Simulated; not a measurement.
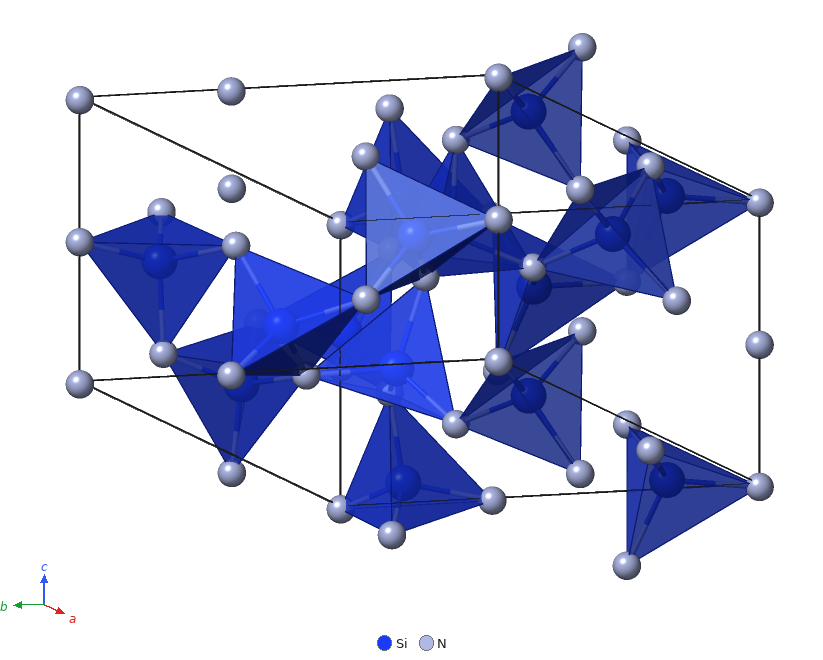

The crystal in a polyhedral representation, seen from a general direction. The conventional unit cell is outlined; an atom on or near a face, edge or corner is repeated at each equivalent position. Some neighbours outside the box are added.

Si$_{3}$N$_{4}$, space group P31c (No. 159), a = 7.75 Å, b = 7.75 Å, c = 5.62 Å, α = 90.00°, β = 90.00°, γ = 120.00°.

Level of theory and settings: DFT, PBE, plane waves, PAW, plane-wave cutoff 420 eV, 6×6×4 k-points, Fermi-Dirac smearing of 0.02 eV, no spin polarisation.

### Predict the gap.

An insulator at this level, with a gap of 4.73 eV, indirect; the smallest direct gap is 4.79 eV.

### What is the computed pressure?

The computed pressure is 5.6 GPa (compressed: it would expand).

The cell started as a structure listed in the Materials Project. Earlier steps of the study may have refined or changed the cell and positions. A calculation with the program used it as input.

At this level of theory the cell isn't at rest (compressed, at 6 GPa), so its distances can differ from those at equilibrium, the more so the softer the solid.

Cost: the PBE band structure behind this (28 atoms in its input) took 6.2 s on one NVIDIA H100 GPU, with 4 threads of AMD EPYC 7R13 (Zen 3). The host was shared with other jobs. The program was a development build.
